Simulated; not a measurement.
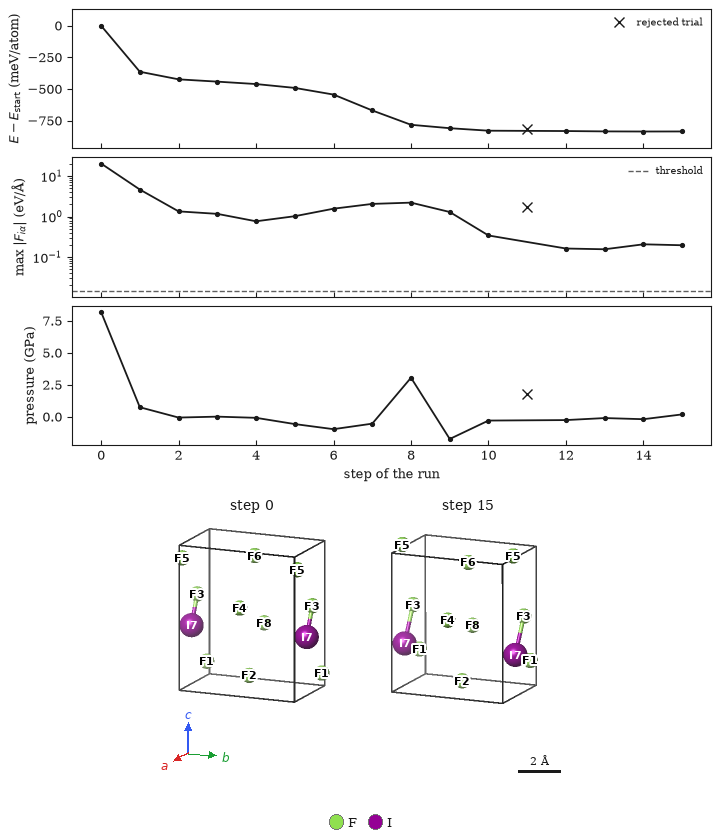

First and last geometry of a relaxation of a crystal of IF$_{7}$ (set up in Pm), with the history of the run. Style: ball-and-stick. Shown: the cell of the calculation, slightly off an axis.

Case: 7 of 8 I sites taken by F, cell and atoms relaxed.

Level of theory: DFT PBEsol, scalar-relativistic, plane waves, PAW.

Input
```yaml
crystal:
  lattice:
    - [0.0, 3.648124832, 0.0]
    - [-6.0307567277, 0.0, 0.0]
    - [0.0, 0.0, 7.1735475737]
  atoms:
    - { symbol: F, position: [0.0930555314, 0.0, 0.0972487157] }
    - { symbol: F, position: [0.5930555314, 0.5, 0.0972487157] }
    - { symbol: F, position: [0.4069444686, 0.0, 0.5972487157] }
    - { symbol: F, position: [0.9069444686, 0.5, 0.5972487157] }
    - { symbol: F, position: [0.9069444686, 0.0, 0.9027512843] }
    - { symbol: F, position: [0.4069444686, 0.5, 0.9027512843] }
    - { symbol: I, position: [0.5930555314, 0.0, 0.4027512843] }
    - { symbol: F, position: [0.0930555314, 0.5, 0.4027512843] }
basis:
  ecutwfc: 420
kpoints:
  mp_grid: { grid: [8, 4, 4] }
hamiltonian:
  xc: pbesol
scf:
  occupations: { method: gaussian, width: 0.02 }
output:
  forces: true
  stress: true
  eigenvalues: true
relax:
  adjacent_minimum: "off"
  f_tol: 0.015
  max_steps: 60
  cell: { stress_tol: 0.15 }
```

Command:
```bash
dft run input.yaml --threads 1 --pin off --max-ram 2560MiB --backend cpu --events-out ev --progress --plain --runs-dir out
```

### What do the curves and the structures tell?

The run was cut off at its time limit before the relaxation converged, so the last structure is only a point on the way. The atom that moves furthest relative to the cell is F5 (1.22 Å along [−2 0 1]). By element the largest moves are F 1.22 Å, I 0.72 Å. The volume changes by +2.8 %, with a 3.648 → 4.065 Å (+11.4 %), b 6.031 → 5.802 Å (−3.8 %), c 7.174 → 6.876 Å (−4.2 %), β 90.0° → 89.7°. Among the contacts that change: F5–I7 3.765 → 1.938 Å, F1–I7 2.851 → 1.920 Å, F1–F5 1.552 → 2.379 Å, F1–I7 (another image) 2.851 → 2.367 Å. New near contacts form: F1–I7 (2.85 → 1.92 Å), F5–I7 (3.77 → 1.94 Å). The space group stays Pm (No. 6). After 14 accepted moves (15 points after the start) the energy has fallen by 835 meV per atom. Largest force component: 20 eV/Å at the start, 0.2 eV/Å at the end. The pressure goes from 8.19 to 0.19 GPa. The line search rejected the trial step at point 11 of the run, counted from 0. The run took 5.3 min on 1 thread of Intel(R) Xeon(R) 6975P-C (Granite Rapids), on a shared host, peak memory 0.55 GiB.

```
step  E − E(0), meV/atom  largest force component, eV/Å  pressure, GPa  volume, Å³/atom      note
   0                0.00                        20.3424           8.19           19.728          
   1             -363.49                         4.6465           0.75           19.411          
   2             -423.40                         1.3449          -0.06           19.570          
   3             -441.56                         1.1676           0.01           19.725          
   4             -460.58                         0.7659          -0.08           19.951          
   5             -491.04                         1.0220          -0.57           19.962          
   6             -543.64                         1.5657          -0.97           20.321          
   7             -668.97                         2.0555          -0.53           20.631          
   8             -782.08                         2.2089           3.05           20.554          
   9             -808.96                         1.2978          -1.73           20.777          
  10             -828.72                         0.3421          -0.29           20.688          
  11             -818.55                         1.6812           1.75           20.510  rejected
  12             -831.44                         0.1631          -0.26           20.584          
  13             -834.22                         0.1563          -0.10           20.222          
  14             -835.14                         0.2072          -0.19           20.149          
  15             -834.72                         0.1964           0.19           20.272
```
